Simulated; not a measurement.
## Two runs on BeCo

System: BeCo (Pm-3m, 4 atoms in the cell).
Method of run A: DFT, PBE, PAW, plane waves, scalar-relativistic, spin-polarised.

The structure derives from an entry of the Crystallography Open Database. Text and figures count atoms from 1; the logs count them from 0 in places.

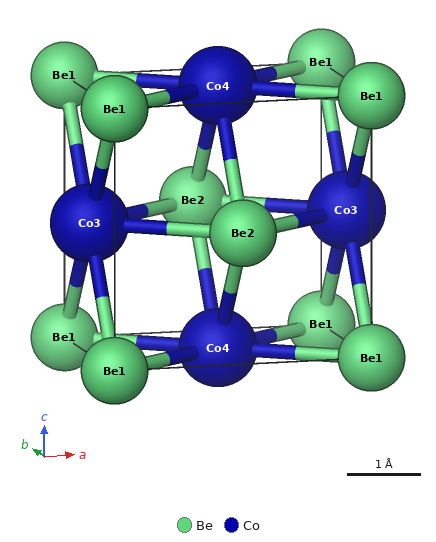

Fig. 1: The structure as given in the input (ball-and-stick view of the cell of the calculation, seen slightly off an axis; atoms are numbered from 1 in the order of the input).

### The input, run A
```yaml
crystal:
  lattice:
    - [-2.606, 0.0, -2.606]
    - [0.0, -2.606, 0.0]
    - [-2.606, 0.0, 2.606]
  atoms:
    - { symbol: Be, position: [0.0, 0.0, 0.0] }
    - { symbol: Be, position: [0.5, 0.0, 0.5] }
    - { symbol: Co, position: [0.0, 0.5, 0.5] }
    - { symbol: Co, position: [0.5, 0.5, 0.0] }
hamiltonian:
  xc: pbe
  pseudopotentials: { kind: paw }
basis:
  ecutwfc: 420
kpoints:
  mp_grid: { grid: [7, 9, 7] }
scf:
  occupations: { method: fermi_dirac, width: 0.1 }
  lower_state_search: "off"
output:
  forces: true
  stress: true
magnetization:
  spin_polarized: true
```

Hardware: 2 threads of an Arm (aarch64) CPU, shared host.

### Output, shortened to warnings, some set-up lines, iterations and results (run A)
```
Basis set: ecut = 420 eV, 697 PW (Γ), exchange–correlation on 50×36×50 points (8 copies of the dense FFT grid, shifted against one another)
Symmetry: 32 space group operations
k-points: 50 of 441
Initial density: superposition of atomic densities (chi_scale 0.1, normalization cell, long waves kept (reshape's long-wave potential 0.00 eV rms))
[...]
SCF iter   1: F=—  HF=-10436.193092 eV  |F-HF|=—  |Δ(HF+E_count)|=         —  Δρ=2.31e-1 (↑1.64e-1 ↓2.31e-1)  dr2=1.31e0  dr2_m=1.26e1  M=3.975 μB ∫|m|=3.975 μB  ethr=1.57e-3 …
SCF iter   2: F=—  HF=-10438.770277 eV  |F-HF|=—  |Δ(HF+E_count)|=         —  Δρ=1.00e-1 (↑1.00e-1 ↓4.99e-2)  dr2=7.89e-1  dr2_m=1.75e0  M=1.828 μB ∫|m|=2.124 μB  β_m=0.30  …
SCF iter   3: F=—  HF=-10438.803682 eV  |F-HF|=—  |Δ(HF+E_count)|=   3.34e-2  Δρ=6.57e-2 (↑6.10e-2 ↓6.57e-2)  dr2=1.18e-2  dr2_m=1.29e0  M=1.606 μB ∫|m|=1.931 μB  β_m=0.65  …
SCF iter   4: F=—  HF=-10439.094334 eV  |F-HF|=—  |Δ(HF+E_count)|=   2.91e-1  Δρ=5.67e-2 (↑5.67e-2 ↓1.05e-2)  dr2=5.70e-1  dr2_m=3.14e-1  M=1.355 μB ∫|m|=1.676 μB  β_m=0.78  …
SCF iter   5: F=—  HF=-10439.095393 eV  |F-HF|=—  |Δ(HF+E_count)|=   1.06e-3  Δρ=2.31e-2 (↑5.85e-3 ↓2.31e-2)  dr2=1.93e-1  dr2_m=2.45e-2  M=0.897 μB ∫|m|=1.169 μB  β_m=0.85  …
SCF iter   6: F=—  HF=-10439.078828 eV  |F-HF|=—  |Δ(HF+E_count)|=   1.66e-2  Δρ=7.85e-3 (↑7.85e-3 ↓6.68e-4)  dr2=1.26e-2  dr2_m=5.01e-3  M=0.830 μB ∫|m|=1.013 μB  β_m=0.92  …
SCF iter   7: F=—  HF=-10439.080888 eV  |F-HF|=—  |Δ(HF+E_count)|=   2.06e-3  Δρ=4.40e-3 (↑4.40e-3 ↓6.76e-4)  dr2=5.27e-3  dr2_m=1.29e-3  M=0.776 μB ∫|m|=0.921 μB  β_m=0.96  …
SCF iter   8: F=—  HF=-10439.080809 eV  |F-HF|=—  |Δ(HF+E_count)|=   7.87e-5  Δρ=1.04e-3 (↑1.04e-3 ↓6.34e-4)  dr2=1.01e-4  dr2_m=1.82e-4  M=0.731 μB ∫|m|=0.854 μB  β_m=0.85  …
SCF iter   9: F=—  HF=-10439.080838 eV  |F-HF|=—  |Δ(HF+E_count)|=   2.95e-5  Δρ=4.38e-4 (↑2.24e-4 ↓4.38e-4)  dr2=1.11e-5  dr2_m=3.31e-5  M=0.715 μB ∫|m|=0.832 μB  β_m=0.92  …
SCF iter  10: F=—  HF=-10439.080854 eV  |F-HF|=—  |Δ(HF+E_count)|=   1.52e-5  Δρ=6.25e-5 (↑6.25e-5 ↓3.23e-5)  dr2=9.23e-7  dr2_m=5.00e-7  M=0.704 μB ∫|m|=0.817 μB  β_m=0.96  …
SCF iter  11: F=-10439.080854 eV  HF=-10439.080854 eV  |F-HF|=6.25e-9  |Δ(HF+E_count)|=   8.16e-7  Δρ=1.23e-5 (↑4.38e-6 ↓1.23e-5)  dr2=3.17e-8  dr2_m=6.86e-9  M=0.702 μB …
SCF iter  12: F=-10439.080854 eV  HF=-10439.080854 eV  |F-HF|=2.06e-10  |Δ(HF+E_count)|=   6.74e-9  Δρ=3.55e-6 (↑1.47e-6 ↓3.55e-6)  dr2=1.04e-9  dr2_m=1.88e-9  M=0.703 μB …
SCF iter  13: F=-10439.080854 eV  HF=-10439.080854 eV  |F-HF|=3.64e-12  |Δ(HF+E_count)|=  9.79e-10  Δρ=4.11e-7 (↑3.64e-7 ↓4.11e-7)  dr2=1.69e-11  dr2_m=3.69e-11  M=0.702 μB …
SCF 1 converged in 13 iterations: F = -10439.080854 eV  dr2 = 1.69e-11
SCF converged after 13 iterations
Magnetization: 0.7025 μB (19.3512 up, 18.6488 down)
Absolute magnetization: 0.8150 μB (∫|ρ↑−ρ↓|, with the PAW one-centre terms)
Spin contamination: 0.0063 ħ² per cell (⟨S²⟩ above its minimum at these occupations)
Per-site moments (μB) at R_I (Å): [(-0.017165480154843524, 0.9309556584331771), (-0.017165480154843534, 0.9309556584331771), (0.3709547719001751, 0.9309556584331771), (0.37095477190017484, 0.9309556584331771)]
Free energy (F): -10439.080854 eV
Harris-Foulkes:  -10439.080854 eV  (|F-HF|=3.64e-12)
Internal energy: -10438.950980 eV  (E = F + TS)
E sigma→0 (E₀):  -10439.015917 eV
Entropy (-TS):   -0.129874 eV (-32.469 meV/atom)
Fermi energy:    14.431908 eV
--- Per-component energies (eV) ---
  E_band       = -574.807083
  E_kinetic    = 955.010422
  E_local      = -6802.830403  (includes V_loc(G=0)·N_el)
  E_nonlocal   = 917.121996
  E_hartree    = 2896.488306
  E_xc         = -359.408037
  E_vxc        = -454.491284  (∫ρ·V_xc dr)
  E_paw        = -3150.449705  (= ΣΔE_a)
  E_vpaw       = -982.594834  (= ΣTr[D̂ρ^β])
  E_aug_tail   = 0.000235  (compensation charges beyond the density's cutoff)
  E_ewald      = -4894.883795
  E_smearing   = -0.129874  (= −TS)
  E_closure    = 0.000000  (closes the sum)
  Σ components = -10439.080854   (vs F -10439.080854, Δ=0.00e0)
--- Forces (eV/Å), atoms counted from 1 ---
  atom   1  Be     0.00000000    -0.00000000     0.00000000
  atom   2  Be     0.00000000    -0.00000000    -0.00000000
  atom   3  Co    -0.00000000     0.00000000    -0.00000000
  atom   4  Co    -0.00000000     0.00000000    -0.00000000
  max |Σ_I F_I| component: 3.21e-28 eV/Å
--- Stress (GPa, compression-positive) ---
       -2.667504       0.000000      -0.000000
        0.000000      -2.692948       0.000000
       -0.000000       0.000000      -2.667504
  P = ⅓ Tr σ = -2.6760 GPa (-26.760 kbar)
```

Run B used a changed input.

### The two runs side by side

| quantity | run A | run B |
| --- | --- | --- |
| outcome | converged | converged |
| free energy per atom (eV) | −2609.7702 | −2609.7685 |
| energy per atom, smearing taken to zero (eV) | −2609.7540 | −2609.7502 |
| net moment of the cell (μB) | 0.70 | – |
| absolute moment of the cell (μB) | 0.82 | – |
| pressure (GPa) | −2.68 | −2.99 |
| largest force (eV/Å) | 0.000 | 0.000 |
| SCF iterations | 13 | 6 |
| irreducible k-points | 50 | 50 |
| plane waves at Γ | 697 | 697 |
| wall time (shared host) | 4.5 s | 1.2 s |

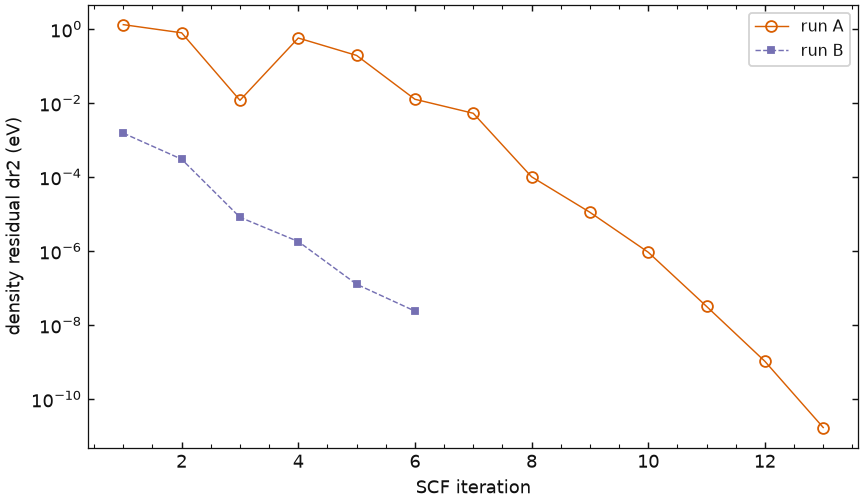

Fig. 2: Convergence of the two runs: density residual dr2 against the SCF iteration. Run A takes 13 iterations in all, and run B takes 6.

What was changed in the input?

The change (lines with − go, lines with + come):
```diff
-magnetization:
-  spin_polarized: true
```

With the same functional and potentials, run B lies 1.7 meV per atom higher. The pressure goes from −2.68 to −2.99 GPa. The SCF takes 6 iterations against 13. The two runs start from different initial densities, which also moves the count.

### Output, shortened to warnings, some set-up lines, iterations and results (run B)
```
Basis set: ecut = 420 eV, 697 PW (Γ), exchange–correlation on 50×36×50 points (8 copies of the dense FFT grid, shifted against one another)
Symmetry: 32 space group operations
k-points: 50 of 441
Initial density: superposition of atomic densities (neutral atoms: chi_scale 0, normalization atom), corrected by the library's trained network
[...]
SCF iter   1: F=—  HF=-10439.074270 eV  |F-HF|=—  |Δ(HF+E_count)|=         —  Δρ=3.56e-3  dr2=1.53e-3  ethr=1.77e-3  ⟨swp⟩=5.1  Hψ=4410  notcnv=0
SCF iter   2: F=—  HF=-10439.074343 eV  |F-HF|=—  |Δ(HF+E_count)|=   7.34e-5  Δρ=1.73e-3  dr2=3.02e-4  ethr=4.02e-6  ⟨swp⟩=2.2  Hψ=2149  notcnv=0
SCF iter   3: F=—  HF=-10439.074196 eV  |F-HF|=—  |Δ(HF+E_count)|=   1.47e-4  Δρ=2.27e-4  dr2=8.14e-6  ethr=7.94e-7  ⟨swp⟩=1.3  Hψ=1195  notcnv=0
SCF iter   4: F=—  HF=-10439.074170 eV  |F-HF|=—  |Δ(HF+E_count)|=   2.55e-5  Δρ=8.46e-5  dr2=1.80e-6  ethr=2.14e-8  ⟨swp⟩=2.4  Hψ=1958  notcnv=0
SCF iter   5: F=—  HF=-10439.074170 eV  |F-HF|=—  |Δ(HF+E_count)|=   2.75e-7  Δρ=3.70e-5  dr2=1.26e-7  ethr=4.73e-9  ⟨swp⟩=2.7  Hψ=1741  notcnv=0
SCF iter   6: F=-10439.074170 eV  HF=-10439.074170 eV  |F-HF|=6.15e-9  |Δ(HF+E_count)|=   3.39e-8  Δρ=1.40e-5  dr2=2.37e-8  ethr=2.63e-10  ⟨swp⟩=4.0  Hψ=4062  notcnv=0
SCF 1 converged in 6 iterations: F = -10439.074170 eV  dr2 = 2.37e-8
SCF converged after 6 iterations
Free energy (F): -10439.074170 eV
Harris-Foulkes:  -10439.074170 eV  (|F-HF|=6.15e-9)
Internal energy: -10438.927135 eV  (E = F + TS)
E sigma→0 (E₀):  -10439.000652 eV
Entropy (-TS):   -0.147035 eV (-36.759 meV/atom)
Fermi energy:    14.385030 eV
--- Per-component energies (eV) ---
  E_band       = -574.416261
  E_kinetic    = 955.144928
  E_local      = -6803.398272  (includes V_loc(G=0)·N_el)
  E_nonlocal   = 917.176794
  E_hartree    = 2896.950800
  E_xc         = -359.405372
  E_vxc        = -454.488706  (∫ρ·V_xc dr)
  E_paw        = -3150.512453  (= ΣΔE_a)
  E_vpaw       = -982.763589  (= ΣTr[D̂ρ^β])
  E_aug_tail   = 0.000236  (compensation charges beyond the density's cutoff)
  E_ewald      = -4894.883795
  E_smearing   = -0.147035  (= −TS)
  E_closure    = -0.000000  (closes the sum)
  Σ components = -10439.074170   (vs F -10439.074170, Δ=0.00e0)
--- Forces (eV/Å), atoms counted from 1 ---
  atom   1  Be     0.00000000    -0.00000000     0.00000000
  atom   2  Be     0.00000000    -0.00000000    -0.00000000
  atom   3  Co    -0.00000000     0.00000000    -0.00000000
  atom   4  Co    -0.00000000     0.00000000    -0.00000000
  max |Σ_I F_I| component: 1.50e-28 eV/Å
--- Stress (GPa, compression-positive) ---
       -3.000742      -0.000000       0.000000
        0.000000      -2.956542       0.000000
       -0.000000       0.000000      -3.000742
  P = ⅓ Tr σ = -2.9860 GPa (-29.860 kbar)
```

For run A: Warnings: spin is on but no starting moments are given. For run B: The run has no spin polarisation, so a magnetic state may lie lower.
